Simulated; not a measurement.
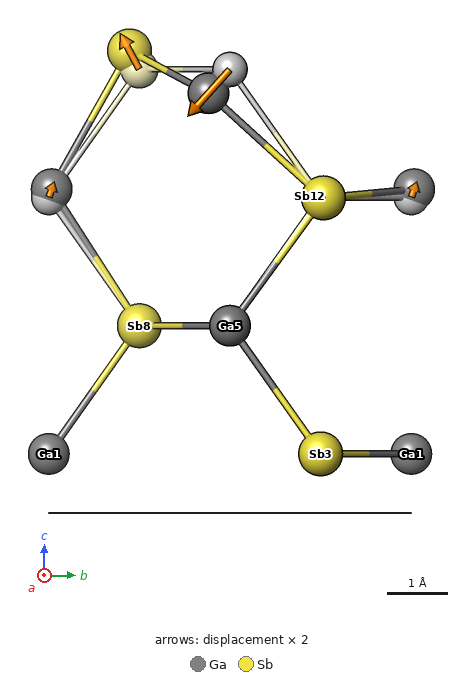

A constrained relaxation of a slab of composition GaSb (cut from the F-43m phase). The starting structure is drawn faded, the final one solid; orange arrows show the displacements, 2 times their true length.

Style: ball-and-stick. Shown: the cell of the calculation, outlined in the plane, without the vacuum (origin shifted), along the a axis.

Case: clean slab, lower planes held. The slab is the (1 1 0) face of GaSb. 8 atoms are held fixed.

The calculation used an electronic-structure code, DFT PBE+D3(BJ), scalar-relativistic, plane waves, PAW.

The input:
```yaml
crystal:
  lattice:
    - [8.6680824697, 0.0, 0.0]
    - [0.0, 6.1292598942, 0.0]
    - [0.0, 0.0, 22.5010618523]
  atoms:
    - { symbol: Ga, position: [0.25, 0.5, 0.3555387765] }
    - { symbol: Ga, position: [0.75, 0.5, 0.3555387765] }
    - { symbol: Sb, position: [0.5, 0.25, 0.3555387765] }
    - { symbol: Sb, position: [0.0, 0.25, 0.3555387765] }
    - { symbol: Ga, position: [0.5, 0.0, 0.4518462588] }
    - { symbol: Ga, position: [0.0, 0.0, 0.4518462588] }
    - { symbol: Sb, position: [0.75, 0.75, 0.4518462588] }
    - { symbol: Sb, position: [0.25, 0.75, 0.4518462588] }
    - { symbol: Ga, position: [0.75, 0.5, 0.5481537412] }
    - { symbol: Ga, position: [0.25, 0.5, 0.5481537412] }
    - { symbol: Sb, position: [0.0, 0.25, 0.5481537412] }
    - { symbol: Sb, position: [0.5, 0.25, 0.5481537412] }
    - { symbol: Ga, position: [0.0, 0.0, 0.6444612235] }
    - { symbol: Ga, position: [0.5, 0.0, 0.6444612235] }
    - { symbol: Sb, position: [0.25, 0.75, 0.6444612235] }
    - { symbol: Sb, position: [0.75, 0.75, 0.6444612235] }
basis:
  ecutwfc: 420
kpoints:
  mp_grid: { grid: [2, 3, 1] }
hamiltonian:
  xc: pbe
  dispersion: d3bj
scf:
  occupations: { method: gaussian, width: 0.1 }
output:
  forces: true
  eigenvalues: true
  write_density: true
  write_potential: true
  elf: true
  volumetric_format: npy
relax:
  adjacent_minimum: "off"
  f_tol: 0.03
  max_steps: 70
  constraints: [{ sites: [0, 1, 2, 3, 4, 5, 6, 7] }]
efield:
  axis: 3
  dipole_correction: true
  ramp_width: 0.04
```

Command:
```bash
dft run input.yaml --threads 4 --pin off --max-ram 10240MiB --backend cpu --events-out ev --progress --plain --runs-dir out
```

Question: Atoms of which element are displaced furthest, and by how much?

Answer: Gallium: up to 0.54 Å, against 0.35 Å for antimony.

Question: What happened in the run?

Answer: The energy falls by 0.906 eV per cell of the calculation in 4 geometry steps. Largest force component left free by the constraints: 0.91 eV/Å at the start, 0.0069 eV/Å at the end. The largest moves, 0.54 Å, are those of Ga13 and Ga14. Ga13 goes at 42° to the normal (−c side). Largest moves by element: Ga 0.54 Å, Sb 0.35 Å. The lattice vectors keep their values. Near-neighbour distances that change, for instance: Sb7–Ga9 2.654 → 2.743 Å, Ga10–Sb15 2.654 → 2.683 Å, Sb11–Ga13 2.654 → 2.628 Å, Ga13–Sb15 2.654 → 2.644 Å. Among the angles between lasting bonds that change: Ga10–Sb15–Ga13 109.5° → 90.7°, Sb11–Ga13–Sb15 109.5° → 123.8°, Ga5–Sb12–Ga14 109.5° → 96.2°.

Time and hardware: a run of the PBE+D3(BJ) relaxation behind this (16 atoms in its input) took 36 s on 4 threads of AMD EPYC 9R45 (Zen 5), with a peak memory of 2.6 GiB. The host was shared with other jobs. The program was a development build.
